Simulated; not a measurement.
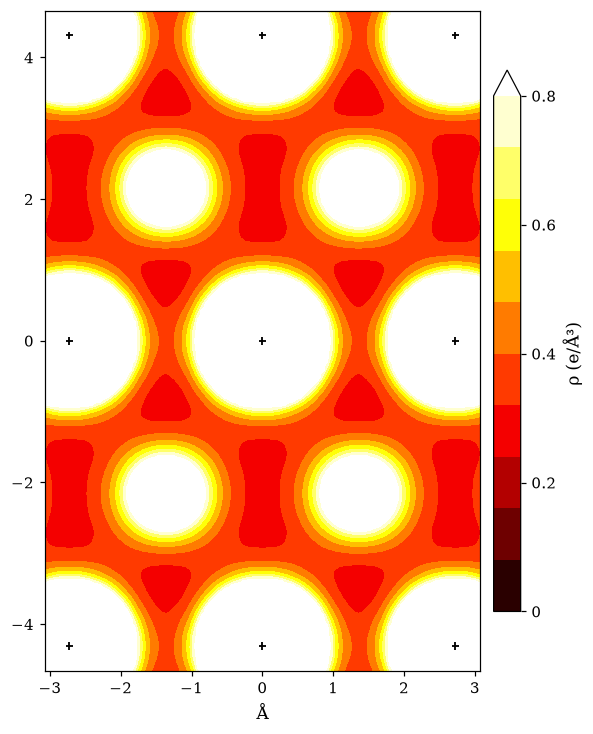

The valence charge density (pseudo) on a plane through atoms (crosses mark nuclei in the plane).

Computed with DFT, PBEsol, PAW with the program's default frozen-core files, scalar-relativistic.

Candidates:
A. C, a = 2.46 Å, b = 2.46 Å, c = 32.78 Å, α = 90.00°, β = 90.00°, γ = 120.00°. Space group R-3m; changed on purpose from its base cell (zz strain of -2 %, PAW files).
B. FeSi2, a = 2.76 Å, b = 2.76 Å, c = 5.13 Å, α = 90.00°, β = 90.00°, γ = 90.00°. Space group P4/mmm; changed on purpose from its base cell (equal xx and yy strain of +3 %, PAW files); computed pressure about −11 GPa in this cell; the program warned that a starting moment wasn't kept; spin-polarised, but the moments vanished.
C. Ru, a = 2.72 Å, b = 2.72 Å, c = 4.31 Å, α = 90.00°, β = 90.00°, γ = 120.00°. Space group P6₃/mmc; computed pressure about −12 GPa in this cell; computed without spin polarisation.

Which system is this?

Candidate C: Ru on the (010) plane of the conventional cell, which holds Ru. Ru–Ru (2.72 Å): ρ at the midpoint is about 0.38 e/Å³.

Run times: 3 timed runs behind this (inputs of 2 to 4 atoms) took 4.5 to 26 s of wall time each, on one thread of Arm Neoverse V1 or Arm Neoverse V2. Launch command of the longest: `dft run input.yaml --threads 1 --pin off --max-ram 6144MiB --backend cpu --events-out ev --progress --plain --runs-dir out`. The hosts were shared, and the program was a development build.
